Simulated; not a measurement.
**Single-point calculation of MoSe2 (part 3 of 3)**

MoSe2 (6 atoms in the cell); DFT PBEsol+U, non-collinear, scalar-relativistic, plane waves, PAW, Ueff = 1 eV on Mo atom 1 d; Ueff = 1 eV on Mo atom 2 d; cutoff 420 eV, 7×7×2 k-mesh, Gaussian smearing of 0.05 eV, non-collinear spins. The structure derives from an entry of the Crystallography Open Database. It belongs to a series of runs on one base structure; here: canted directions held.

Geometry of the input (Å; fractional positions):
```
3.2880  0.0000  0.0000
-1.6440  2.8475  0.0000
0.0000  0.0000  12.9000
Mo 0.3333  0.6667  0.2500
Mo 0.6667  0.3333  0.7500
Se 0.3333  0.6667  0.6250
Se 0.6667  0.3333  0.1250
Se 0.3333  0.6667  0.8750
Se 0.6667  0.3333  0.3750
```

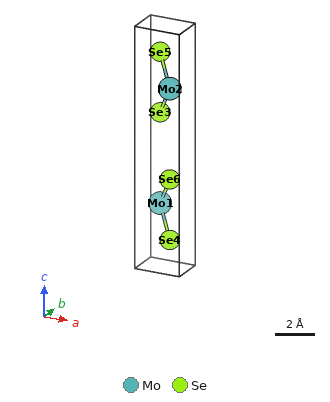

**Figure 1.** The structure (ball-and-stick view of the cell of the calculation, seen slightly off an axis; atoms are numbered from 1 in the order of the input).

## Output, continued
```
  k-point 2: bands = ["-48.7184", "-48.7184", "-48.7184", "-48.7184", "-35.4805", "-35.4805", "-35.4805", "-35.4805", "-35.4803", "-35.4803", "-35.4803", "-35.4803", "-35.4799", "-35.4799", "-35.4798", "-35.4798", "-35.4794", "-35.4794", "-35.4793", "-35.4793", "-35.4405", "-35.4405", "-35.4404", "-35.4404", "-35.4403", "-35.4403", "-35.4402", "-35.4402", "-35.4394", "-35.4394", "-35.4392", "-35.4392", "-35.4390", "-35.4390", "-35.4388", "-35.4388", "-35.4238", "-35.4238", "-35.4236", "-35.4236", "-35.4204", "-35.4204", "-35.4202", "-35.4202", "-22.9152", "-22.9152", "-22.9152", "-22.9152", "-22.8023", "-22.8023", "-22.8023", "-22.8023", "-22.7601", "-22.7601", "-22.7601", "-22.7601", "-2.3582", "-2.3582", "-2.1290", "-2.1290", "-1.3719", "-1.3719", "-1.0252", "-1.0252", "6.0721", "6.0721", "7.0772", "7.0772", "8.6863", "8.6863", "8.8361", "8.8361", "8.8803", "8.8803", "9.6959", "9.6959", "9.7730", "9.7730", "9.8002", "9.8002", "10.1668", "10.1668", "10.2189", "10.2189", "10.6864", "10.6864", "11.3038", "11.3038", "11.7163", "11.7163", "11.9049", "11.9049", "14.2282", "14.2282", "14.3602", "14.3602", "14.6024", "14.6024", "14.6925", "14.6926", "14.7079", "14.7079", "14.9345", "14.9345", "15.2397", "15.2397", "15.3867", "15.3867", "18.8116", "18.8116", "19.2009", "19.2009"]
  k-point 55: bands = ["-48.6970", "-48.6970", "-48.6970", "-48.6970", "-35.4802", "-35.4802", "-35.4802", "-35.4802", "-35.4790", "-35.4790", "-35.4790", "-35.4790", "-35.4763", "-35.4763", "-35.4763", "-35.4763", "-35.4762", "-35.4762", "-35.4762", "-35.4762", "-35.4416", "-35.4416", "-35.4416", "-35.4416", "-35.4411", "-35.4411", "-35.4411", "-35.4411", "-35.4398", "-35.4398", "-35.4398", "-35.4398", "-35.4395", "-35.4395", "-35.4395", "-35.4395", "-35.4219", "-35.4219", "-35.4219", "-35.4219", "-35.4183", "-35.4183", "-35.4183", "-35.4183", "-23.0137", "-23.0137", "-23.0137", "-23.0137", "-22.8589", "-22.8589", "-22.8589", "-22.8589", "-22.8453", "-22.8453", "-22.8453", "-22.8453", "-0.6086", "-0.6086", "-0.6086", "-0.6086", "-0.3822", "-0.3822", "-0.3822", "-0.3822", "6.3082", "6.3082", "6.3082", "6.3082", "6.8848", "6.8848", "6.8848", "6.8848", "7.9397", "7.9397", "7.9397", "7.9397", "8.8800", "8.8800", "8.8800", "8.8800", "9.8037", "9.8037", "9.8037", "9.8037", "10.1180", "10.1180", "10.1180", "10.1180", "11.5405", "11.5405", "11.5405", "11.5405", "13.7828", "13.7828", "13.7828", "13.7828", "14.4566", "14.4566", "14.4566", "14.4566", "15.3247", "15.3247", "15.3247", "15.3247", "16.0399", "16.0399", "16.0399", "16.0399", "18.0817", "18.0817", "18.0817", "18.0817"]
Occupation matrices written to [file]
--- Löwdin populations: 6 sites ---
  site symbol       q [e]
     0     Mo     13.8031
     1     Mo     13.8031
     2     Se     16.0119
     3     Se     16.0119
     4     Se     16.0119
     5     Se     16.0119
  spilling = 0.003764 (of n_electrons = 92.000000)
--- Occupation matrices: 2 shells (run DFT+U table (all-electron-ortho-atomic); ε = 7.20e-4) ---
  Mo0 d_4D: site group D3h (-6m2)
  Mo0 d_4D spinor Tr n = 5.3263  λ = 0.497 0.497 0.497 0.497 0.541 0.541 0.541 0.541 0.587 0.587  [4× xz 0.50 E''(1.00) | 4× x2-y2 0.50 E'(1.00) | 2× z2 1.00 A1'(1.00)]
  specified occupation → Mo0 d_4D spinor: matrix, ‖Δ‖_F = 1.5417, Tr Δ = -3.2263, displaced = 2.4251, d_λ = 1.5136; orbital distance = 1.4142
  Mo1 d_4D: site group D3h (-6m2)
  Mo1 d_4D spinor Tr n = 5.3263  λ = 0.497 0.497 0.497 0.497 0.541 0.541 0.541 0.541 0.587 0.587  [4× xz 0.50 E''(1.00) | 4× x2-y2 0.50 E'(1.00) | 2× z2 1.00 A1'(1.00)]
  specified occupation → Mo1 d_4D spinor: matrix, ‖Δ‖_F = 1.5417, Tr Δ = -3.2263, displaced = 2.4251, d_λ = 1.5136; orbital distance = 1.4142
  Tr n, λ and their labels are of the run-group-symmetrised matrices; stabiliser: 48 of 48 elements of G0×{1,Θ} up to a turn of all spins (closed), max defect 1.8e-6 at τ = 1.5e-4
```

## Results in brief

| quantity | value |
| --- | --- |
| outcome | converged |
| space group (tolerance 0.01 Å) | P6₃/mmc (194) |
| electrons treated | 92 |
| free energy | −31493.5241 eV |
| Fermi energy | 12.924 eV |
| gap on the k-point mesh | 1.02 eV |
| net moment of the cell | 0.00 μB |
| integrated absolute moment | 0.00 μB |
| pressure | 3.12 GPa |
| largest force (length of the vector) | 0.787 eV/Å |
| hardware | 4 threads of Intel Xeon @ 2.60GHz (Ice Lake), 24 GiB of memory available, shared host |
| wall time | 87 s (CPU time 5.7 min) |
| peak memory | 1.8 GiB |

Notes on the run: starting moments were lost or changed; the typed occupations were not kept; the SCF threshold is looser than advised for the printed stress.
